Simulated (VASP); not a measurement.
# Single-point calculation, with input and output: GeSi₅₃ (part 2 of 3)

GeSi₅₃ (defect cell, 54 atoms in the cell); Kohn-Sham DFT of a periodic cell, LDA, VASP PAW LDA potentials, recommended, no spin polarisation (VASP 6.6.1); cutoff 600 eV, 2×2×2 k-mesh, Gaussian smearing of 0.05 eV. The structure derives from a Materials Project entry. It belongs to a series of runs on one base structure; here: grid = ENCUT=600 dk=0.35 cell=3x3x3 ISMEAR=0 SIGMA=0.05 LREAL=Auto EDIFF=1e-07.

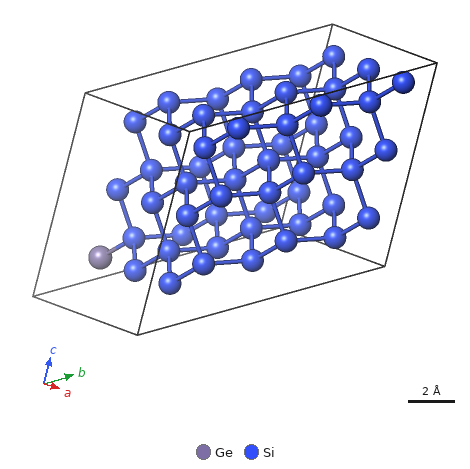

The structure (ball-and-stick view of the cell of the calculation, seen slightly off an axis).

## Parts of OUTCAR, continued
```
   k-points           NKPTS =      3   k-points in BZ     NKDIM =      3   number of bands    NBANDS=    132
   number of dos      NEDOS =    301   number of ions     NIONS =     54
   total plane-waves  NPLWV = 884736
   dimension x,y,z NGX =    96 NGY =   96 NGZ =   96
   dimension x,y,z NGXF=   192 NGYF=  192 NGZF=  192
   ions per type =               1  53
   NGX,Y,Z   is equivalent  to a cutoff of  13.82, 13.82, 13.82 a.u.
   NGXF,Y,Z  is equivalent  to a cutoff of  27.64, 27.64, 27.64 a.u.
 SYSTEM =  Si53Ge
   PREC   = accura    normal or accurate (medium, high low for compatibility)
   ISTART =      0    job   : 0-new  1-cont  2-samecut
   ICHARG =      2    charge: 1-file 2-atom 10-const
   ISPIN  =      1    spin polarized calculation?
   LNONCOLLINEAR =      F non collinear calculations
   LSORBIT =      F    spin-orbit coupling
   LASPH  =      T    aspherical Exc in radial PAW
   ENCUT  =  600.0 eV  44.10 Ry    6.64 a.u.  23.06 23.06 23.06*2*pi/ulx,y,z
   NELM   =    120;   NELMIN=  2; NELMDL= -5     # of ELM steps
   EDIFF  = 0.1E-06   stopping-criterion for ELM
   LREAL  =      T    real-space projection
   EDIFFG = 0.1E-05   stopping-criterion for IOM
   NSW    =      0    number of steps for IOM
   IBRION =     -1    ionic relax: 0-MD 1-quasi-New 2-CG
   NFREE  =      0    steps in history (QN), initial steepest desc. (CG)
   ISIF   =      2    stress and relaxation
   ISYM   =      2    0-nonsym 1-usesym 2-fastsym
   POTIM  = 0.5000    time-step for ionic-motion
   TEBEG  =    0.0;   TEEND  =   0.0 temperature during run
   PSTRESS=    0.0 pullay stress
   NELECT =     226.0000    total number of electrons
   NUPDOWN=      -1.0000    fix difference up-down
   EMIN   =  10.00;   EMAX   =-10.00  energy-range for DOS
   EFERMI =   0.00;   METHOD = LEGACY
   ISMEAR =     0;   SIGMA  =   0.05  broadening in eV -4-tet -1-fermi 0-gaus
   EFERMI_NEDOS =   21; number of points for ismear=-14 and -15
   IALGO  =     68    algorithm
   IMIX   =      4    mixing-type and parameters
     AMIX     =   0.40;   BMIX     =  1.00
     AMIX_MAG =   1.60;   BMIX_MAG =  1.00
  volume/ion in A,a.u.               =      20.16       136.08
  Fermi-wavevector in a.u.,A,eV,Ry     =   0.969279  1.831671 12.782690  0.939501
  Thomas-Fermi vector in A             =   2.099318
   LORBIT       =      0    0 simple, 1 ext, 2 COOP (PROOUT), +10 PAW based schemes
   GGA     = CA    functional components
   LHFCALC =     F    Hartree Fock is set to
   AEXX    =    0.0000 exact exchange contribution
   IVDW    =     0    specifies the selected vdW correction
   LEPSILON=     F    determine dielectric tensor
   LRPA    =     F    only Hartree local field effects (RPA)
 non-spin polarized calculation
 RMM-DIIS sequential band-by-band and
 Gauss-broadening in eV      SIGMA  =   0.05
  energy-cutoff  :      600.00
  volume of cell :     1088.90
 maximum number of plane-waves:     36360
 NGX is ok and might be reduce to    96
   NGX = 47   NGY = 47   NGZ = 47

 number of electron     225.9999996 magnetization

 Free energy of the ion-electron system (eV)
  ---------------------------------------------------
  ext. energy  EPLUGINS =         0.00000000
  ---------------------------------------------------
  free energy    TOTEN  =      -320.20934061 eV

  energy without entropy =     -320.20934061  energy(sigma->0) =     -320.20934061

 E-fermi :   5.9664     XC(G=0):  -9.5994     alpha+bet :-11.9938

 val. band max:        5.7086410649   @ k =   0.0000   0.0000   0.0000
 cond. band min:       6.3045934546   @ k =   0.0000   0.0000   0.0000
 fundamental gap:      0.5959523897
 Fermi energy:         5.9663612088

 k-point     1 :       0.0000    0.0000    0.0000
  band No.  band energies     occupation
      1     -18.5976      2.00000
      2     -18.5976      2.00000
      3     -18.5976      2.00000
      4     -18.5681      2.00000
      5     -18.5681      2.00000
      6      -6.2472      2.00000
      7      -5.1086      2.00000
      8      -4.8447      2.00000
      9      -4.8447      2.00000
     10      -4.8447      2.00000
     11      -4.8418      2.00000
     12      -4.8413      2.00000
     13      -4.8413      2.00000
     14      -4.8413      2.00000
     15      -4.4255      2.00000
     16      -4.3214      2.00000
     17      -4.3214      2.00000
     18      -4.3214      2.00000
     19      -4.3182      2.00000
     20      -4.3182      2.00000
     21      -3.1975      2.00000
     22      -2.9678      2.00000
     23      -2.9678      2.00000
     24      -2.9678      2.00000
     25      -2.9651      2.00000
     26      -2.9651      2.00000
     27      -2.9651      2.00000
     28      -2.9645      2.00000
     29      -2.9645      2.00000
     30      -2.9645      2.00000
     31      -2.9639      2.00000
     32      -2.9639      2.00000
     33      -1.2301      2.00000
     34      -1.0607      2.00000
     35      -1.0607      2.00000
     36      -1.0607      2.00000
     37      -1.0552      2.00000
     38      -1.0552      2.00000
     39      -1.0552      2.00000
     40      -1.0543      2.00000
     41      -1.0543      2.00000
     42      -1.0541      2.00000
     43      -1.0541      2.00000
     44      -1.0541      2.00000
     45       0.2924      2.00000
     46       0.3612      2.00000
     47       0.3612      2.00000
     48       0.3612      2.00000
     49       0.3671      2.00000
     50       0.3707      2.00000
     51       0.3707      2.00000
     52       0.3707      2.00000
     53       0.6275      2.00000
     54       0.6910      2.00000
     55       0.6910      2.00000
     56       0.6913      2.00000
     57       0.6913      2.00000
     58       0.6913      2.00000
     59       1.2713      2.00000
     60       1.2713      2.00000
     61       1.2713      2.00000
     62       1.2819      2.00000
     63       1.2839      2.00000
     64       1.2839      2.00000
     65       1.2839      2.00000
     66       1.2848      2.00000
     67       1.2848      2.00000
     68       1.2848      2.00000
     69       1.2870      2.00000
     70       1.2870      2.00000
     71       3.2897      2.00000
     72       3.2897      2.00000
     73       3.2897      2.00000
     74       3.2912      2.00000
     75       3.2912      2.00000
     76       3.2912      2.00000
     77       3.2951      2.00000
     78       3.2951      2.00000
     79       3.2951      2.00000
     80       3.3001      2.00000
     81       3.3001      2.00000
     82       3.3001      2.00000
     83       3.5967      2.00000
     84       3.5967      2.00000
     85       3.5967      2.00000
     86       3.5999      2.00000
     87       3.5999      2.00000
     88       3.5999      2.00000
     89       3.6001      2.00000
     90       3.6009      2.00000
     91       3.6009      2.00000
     92       3.6009      2.00000
     93       3.6032      2.00000
     94       3.6032      2.00000
     95       4.7024      2.00000
     96       4.7024      2.00000
     97       4.7024      2.00000
     98       4.7053      2.00000
     99       4.7053      2.00000
    100       4.7053      2.00000
    101       4.7059      2.00000
    102       4.7059      2.00000
    103       4.7064      2.00000
    104       4.7064      2.00000
    105       4.7064      2.00000
    106       4.7079      2.00000
    107       4.7079      2.00000
    108       4.7268      2.00000
    109       4.7268      2.00000
    110       4.7268      2.00000
    111       5.7086      2.00000
    112       5.7086      2.00000
    113       5.7086      2.00000
    114       6.3046      0.00000
    115       6.3410      0.00000
    116       6.3410      0.00000
    117       6.3472      0.00000
    118       6.3472      0.00000
    119       6.3472      0.00000
    120       7.0833      0.00000
    121       7.1686      0.00000
    122       7.1702      0.00000
    123       7.1739      0.00000
    124       7.1764      0.00000
    125       7.1807      0.00000

 k-point     2 :       0.5000    0.0000    0.0000
  band No.  band energies     occupation
      1     -18.5976      2.00000
      2     -18.5976      2.00000
      3     -18.5976      2.00000
      4     -18.5681      2.00000
      5     -18.5681      2.00000
      6      -5.9260      2.00000
      7      -5.8530      2.00000
      8      -5.1045      2.00000
      9      -4.9223      2.00000
     10      -4.9223      2.00000
     11      -4.9195      2.00000
     12      -4.9192      2.00000
     13      -4.9192      2.00000
     14      -4.2666      2.00000
     15      -4.1196      2.00000
     16      -4.1181      2.00000
     17      -4.1181      2.00000
     18      -4.1162      2.00000
     19      -4.1162      2.00000
     20      -3.9071      2.00000
     21      -3.3101      2.00000
     22      -3.1649      2.00000
     23      -3.1638      2.00000
     24      -3.1638      2.00000
     25      -3.1608      2.00000
     26      -3.1608      2.00000
     27      -3.0210      2.00000
     28      -2.9564      2.00000
     29      -2.9564      2.00000
     30      -2.9550      2.00000
     31      -2.9542      2.00000
     32      -2.9542      2.00000
     33      -1.2916      2.00000
     34      -1.2223      2.00000
     35      -1.1323      2.00000
     36      -1.1323      2.00000
     37      -1.1286      2.00000
     38      -1.1278      2.00000
     39      -1.1278      2.00000
     40      -0.9221      2.00000
     41      -0.8525      2.00000
     42      -0.8519      2.00000
     43      -0.8519      2.00000
     44      -0.8502      2.00000
     45      -0.8502      2.00000
     46      -0.3484      2.00000
     47      -0.3063      2.00000
     48      -0.3063      2.00000
     49      -0.2984      2.00000
     50      -0.2984      2.00000
     51      -0.2984      2.00000
     52       1.2017      2.00000
     53       1.2586      2.00000
     54       1.2586      2.00000
     55       1.2612      2.00000
     56       1.2661      2.00000
     57       1.2661      2.00000
     58       1.6806      2.00000
     59       1.6806      2.00000
     60       1.6806      2.00000
     61       1.6879      2.00000
     62       1.6879      2.00000
     63       1.6883      2.00000
     64       2.0579      2.00000
     65       2.0658      2.00000
     66       2.0658      2.00000
     67       2.0693      2.00000
     68       2.0699      2.00000
     69       2.0699      2.00000
     70       2.6303      2.00000
     71       2.6474      2.00000
     72       2.6474      2.00000
     73       2.6479      2.00000
     74       2.6484      2.00000
     75       2.6484      2.00000
     76       2.9372      2.00000
     77       2.9409      2.00000
     78       2.9409      2.00000
     79       2.9410      2.00000
     80       2.9430      2.00000
     81       2.9430      2.00000
     82       3.1557      2.00000
     83       3.1557      2.00000
     84       3.1561      2.00000
     85       3.1600      2.00000
     86       3.1610      2.00000
     87       3.1610      2.00000
     88       3.2947      2.00000
     89       3.3138      2.00000
     90       3.6866      2.00000
     91       3.7005      2.00000
     92       3.7005      2.00000
     93       3.7012      2.00000
     94       3.7012      2.00000
     95       3.7104      2.00000
     96       3.9591      2.00000
     97       3.9601      2.00000
     98       3.9601      2.00000
     99       3.9626      2.00000
    100       3.9709      2.00000
    101       3.9709      2.00000
    102       4.4077      2.00000
    103       4.4112      2.00000
    104       4.4123      2.00000
    105       4.4123      2.00000
    106       4.4180      2.00000
    107       4.4180      2.00000
    108       4.5123      2.00000
    109       4.5123      2.00000
    110       5.2511      2.00000
    111       5.2511      2.00000
    112       5.2646      2.00000
    113       5.2646      2.00000
    114       6.6539      0.00000
    115       6.6664      0.00000
    116       6.6668      0.00000
    117       6.6668      0.00000
    118       6.6913      0.00000
    119       6.6913      0.00000
    120       7.0906      0.00000
    121       7.5629      0.00000
    122       7.5802      0.00000
    123       7.5802      0.00000
    124       7.5896      0.00000
    125       7.6023      0.00000

 k-point     3 :       0.5000    0.5000    0.0000
  band No.  band energies     occupation
      1     -18.5976      2.00000
      2     -18.5976      2.00000
      3     -18.5976      2.00000
      4     -18.5681      2.00000
      5     -18.5681      2.00000
      6      -5.8121      2.00000
      7      -5.7310      2.00000
      8      -5.3796      2.00000
      9      -5.2689      2.00000
     10      -5.2689      2.00000
     11      -5.2670      2.00000
     12      -4.2153      2.00000
     13      -3.9397      2.00000
     14      -3.9397      2.00000
     15      -3.9364      2.00000
     16      -3.9352      2.00000
     17      -3.9345      2.00000
     18      -3.9345      2.00000
     19      -3.9342      2.00000
     20      -3.8103      2.00000
     21      -3.7380      2.00000
     22      -3.7334      2.00000
     23      -3.7334      2.00000
     24      -3.7329      2.00000
     25      -3.7329      2.00000
     26      -3.7328      2.00000
     27      -3.7325      2.00000
     28      -2.1882      2.00000
     29      -2.0963      2.00000
     30      -2.0511      2.00000
     31      -1.9770      2.00000
     32      -1.9770      2.00000
     33      -1.9736      2.00000
     34      -1.9729      2.00000
     35      -1.9729      2.00000
     36      -1.9727      2.00000
     37      -1.9721      2.00000
     38      -0.9730      2.00000
     39      -0.9041      2.00000
     40      -0.9041      2.00000
     41      -0.9037      2.00000
     42      -0.8959      2.00000
     43      -0.8959      2.00000
     44      -0.8957      2.00000
     45      -0.8941      2.00000
     46      -0.0350      2.00000
     47       0.0602      2.00000
     48       0.0602      2.00000
     49       0.0627      2.00000
     50       0.0636      2.00000
     51       0.0640      2.00000
     52       0.0658      2.00000
     53       0.0658      2.00000
     54       1.9363      2.00000
     55       1.9733      2.00000
     56       1.9806      2.00000
     57       1.9806      2.00000
     58       2.0481      2.00000
     59       2.0499      2.00000
     60       2.0499      2.00000
     61       2.0547      2.00000
     62       2.0568      2.00000
     63       2.0568      2.00000
     64       2.0581      2.00000
     65       2.0588      2.00000
     66       2.1213      2.00000
     67       2.1226      2.00000
     68       2.1233      2.00000
     69       2.1233      2.00000
     70       2.1276      2.00000
     71       2.1318      2.00000
     72       2.1322      2.00000
     73       2.1322      2.00000
     74       2.8606      2.00000
     75       2.8606      2.00000
     76       2.8925      2.00000
     77       2.9139      2.00000
     78       2.9139      2.00000
     79       2.9140      2.00000
     80       2.9191      2.00000
     81       2.9191      2.00000
     82       2.9198      2.00000
     83       2.9209      2.00000
     84       3.2803      2.00000
     85       3.2821      2.00000
     86       3.2821      2.00000
     87       3.2895      2.00000
     88       3.4036      2.00000
     89       3.4036      2.00000
     90       3.4064      2.00000
     91       3.4083      2.00000
     92       3.4095      2.00000
     93       3.4095      2.00000
     94       3.4140      2.00000
     95       3.4151      2.00000
     96       3.6224      2.00000
     97       3.6497      2.00000
     98       3.9310      2.00000
     99       3.9316      2.00000
    100       3.9316      2.00000
    101       3.9339      2.00000
    102       3.9344      2.00000
    103       3.9368      2.00000
    104       3.9391      2.00000
    105       3.9391      2.00000
    106       4.5101      2.00000
    107       4.5101      2.00000
    108       4.5205      2.00000
    109       4.5205      2.00000
    110       5.1386      2.00000
    111       5.1413      2.00000
    112       5.1495      2.00000
    113       5.1495      2.00000
    114       6.3118      0.00000
    115       6.3233      0.00000
    116       7.3242      0.00000
    117       7.3411      0.00000
    118       7.6337      0.00000
    119       7.6440      0.00000
    120       7.6440      0.00000
    121       7.6459      0.00000
    122       7.6465      0.00000
    123       7.6485      0.00000
    124       7.6485      0.00000
    125       7.6999      0.00000
 [bands above 125 left out]

------------------------ aborting loop because EDIFF is reached ----------------------------------------

  FORCE on cell =-STRESS in cart. coord.  units (eV):
  Direction    XX          YY          ZZ          XY          YZ          ZX
  --------------------------------------------------------------------------------------
  -------------------------------------------------------------------------------------
  Total      -12.9304103    -12.9304103    -12.9304103      0.0000000      0.0000000      0.0000000
  in kB      -19.0254965    -19.0254965    -19.0254965      0.0000000      0.0000000      0.0000000
  external PRESSURE =     -19.0254965 kB  Pullay stress =       0.0000000 kB

 VOLUME and BASIS-vectors are now :
```

Launch command: `mpirun -np 4 vasp_std > vasp.out`.
